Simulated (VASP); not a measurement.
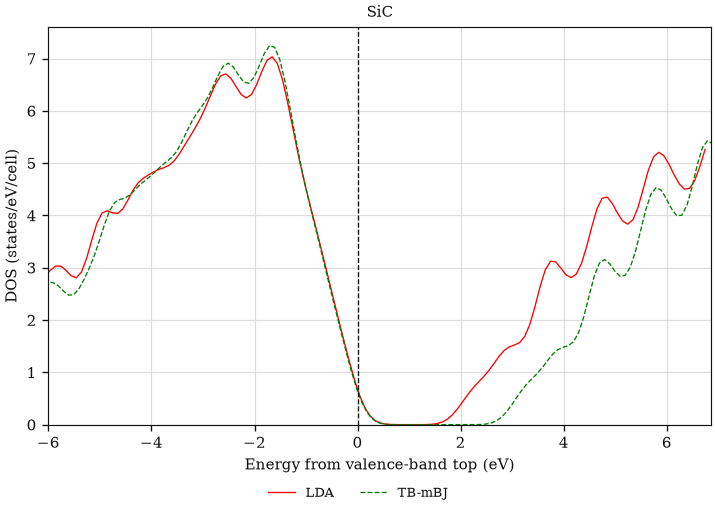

Total densities of states of SiC, space group P6_3mc (No. 186), 12 atoms in the cell (a = 3.080 Å, c = 15.112 Å (hexagonal axes)), by two methods on the same cell. The DOS curves are built from the levels of the k mesh with Gaussians 0.55 eV wide, which also blur the band edges; ripples of that width can come from the mesh. Each is counted from its own valence-band top.

Q: What changes from one method to the other?

A: LDA gives a gap of 1.96 eV and TB-mBJ gives a gap of 2.96 eV.

Settings. LDA: VASP PAW LDA potentials, release 64 (Si, C), no spin polarisation, no spin-orbit coupling, 12×12×2 k mesh, 520 eV cutoff, Gaussian smearing of 0.03 eV (VASP 6.6.1). TB-mBJ: VASP PAW PBE potentials, release 64 (Si, C), no spin polarisation, no spin-orbit coupling, 12×12×2 k mesh, 520 eV cutoff, Gaussian smearing of 0.03 eV (VASP).

Gaps are the smallest over all k points computed. The cell was derived from a database entry in an earlier step, so it needn't be the measured one. LDA, GGA and most meta-GGA functionals understate gaps. TB-mBJ: the PAW data sets were made with another functional. TB-mBJ: this is a model potential built to give gaps, with no total energy. The cell is at −4 GPa in LDA.

Wall times with 12 atoms in the input: LDA band structure, 4.9 min; TB-mBJ band structure, 8.2 min. They ran on 4 MPI ranks of Intel Xeon Platinum 8375C (Ice Lake). Launch command: `mpirun -np 4 vasp_std > vasp.out`. This isn't a like-for-like benchmark. The hosts were shared with other jobs, which can slow a run.
